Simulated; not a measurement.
The calculation's input:

```
crystal:
  lattice:
    - [3.2766234945, 0.0, 0.0]
    - [-1.6383117473, 2.8376391849, 0.0]
    - [0.0, 0.0, 12.7397442407]
  atoms:
    - { symbol: Mo, position: [0.6666666667, 0.3333333333, 0.2500307225] }
    - { symbol: Mo, position: [0.3333333333, 0.6666666667, 0.7499692775] }
    - { symbol: Se, position: [0.3333333333, 0.6666666667, 0.3814335711] }
    - { symbol: Se, position: [0.6666666667, 0.3333333333, 0.8813700165] }
    - { symbol: Se, position: [0.3333333333, 0.6666666667, 0.1186299835] }
    - { symbol: Se, position: [0.6666666667, 0.3333333333, 0.6185664289] }
basis:
  ecutwfc: 420
kpoints:
  mp_grid: { grid: [12, 12, 2] }
hamiltonian:
  xc: pbe
  dispersion: d3bj
scf:
  occupations: { method: gaussian, width: 0.02 }
output:
  forces: true
  stress: true
  eigenvalues: true
  write_density: true
  write_potential: true
  elf: true
  volumetric_format: npy
relax:
  adjacent_minimum: "off"
  f_tol: 0.005
  max_steps: 80
  cell: { stress_tol: 0.05 }
```

Run with:

```sh
dft run input.yaml --threads 4 --pin off --max-ram 10240MiB --backend cpu --events-out ev --progress --plain --runs-dir out
```

Below, planes, directions and counts refer to the conventional cell (a = 3.28 Å, b = 3.28 Å, c = 12.74 Å, α = 90.00°, β = 90.00°, γ = 120.00°).

Space group P6₃/mmc; a cell that goes back to a database of computed crystals (as listed there, or changed since), not necessarily the ambient phase; computed without spin polarisation.

These are results of DFT PBE+D3(BJ), scalar-relativistic, plane waves, PAW, not measurements.

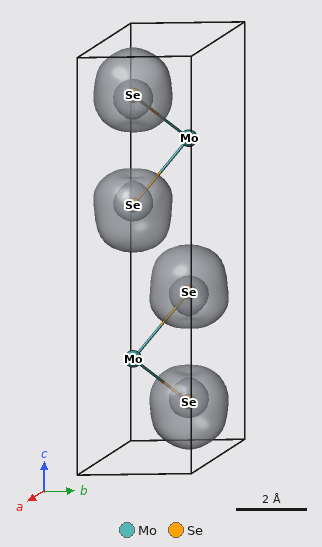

MoSe$_{2}$. Isosurface of the electron localisation function at 0.65 (grey), seen slightly off an axis. Core shells and regions of very low density are left out. Sticks mark near contacts.

Core electrons are frozen (PAW), and the valence fields are smoothed inside the atomic spheres.

Question: What do the ELF domains correspond to?

Answer: The surface consists of four regions wrapped around Se (the valence shell of each), counted in one cell of 6 atoms. Any copies at cell faces, edges or corners count once. Profiles from the grid: Mo–Se (2.53 Å): the ELF is about 0.50 at the midpoint.

Question: Does the calculation make it a metal, or give it a gap?

Answer: It is gapped, with a Kohn–Sham gap of 0.78 eV at the computed k-points (the band edges may lie off the mesh, which would make the gap smaller).
